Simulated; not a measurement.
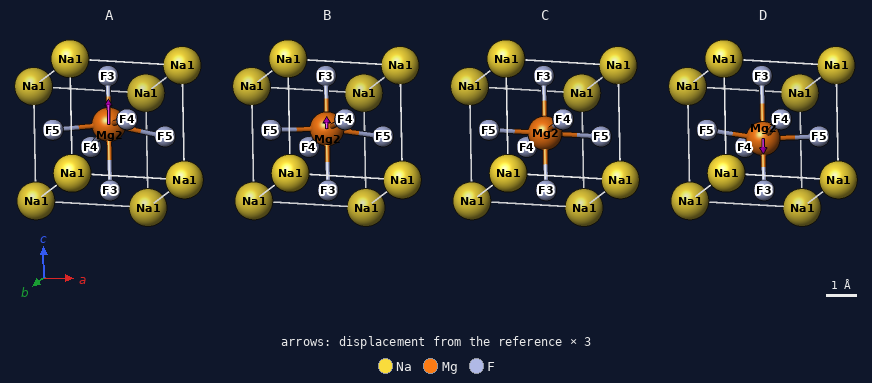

A scan of crystalline NaMgF3 (Pm-3m) along one coordinate. The picture is a ball-and-stick view of the cell of the calculation, seen along the b axis, with a slight tilt. Purple arrows: displacements from the reference.

The calculation used DFT PBEsol, scalar-relativistic, plane waves, PAW. Settings: plane-wave cutoff 420 eV; k-point mesh 6 × 6 × 6; occupations gaussian; smearing width 0.05 eV; no spin polarisation. Energies (free energies at the smearing named) are counted from the cell as listed in its source, which wasn't relaxed.

### What is being scanned?

The whole Mg sublattice is shifted rigidly, towards the nearest copy of atom 3 (F) at 1.975 Å, all else fixed. In the frames the displacement is −0.30 Å (A), −0.15 Å (B), 0.00 Å (C), 0.1875 Å (D). Their energies are 592 meV/cell, 122 meV/cell, 0 meV/cell, 198 meV/cell.

Cost: 7 of the runs behind this (PBEsol single point; inputs of 5 atoms) took 3.4 to 12 s of wall time each (median 10 s), on one thread (processor not recorded). The program was a development build.
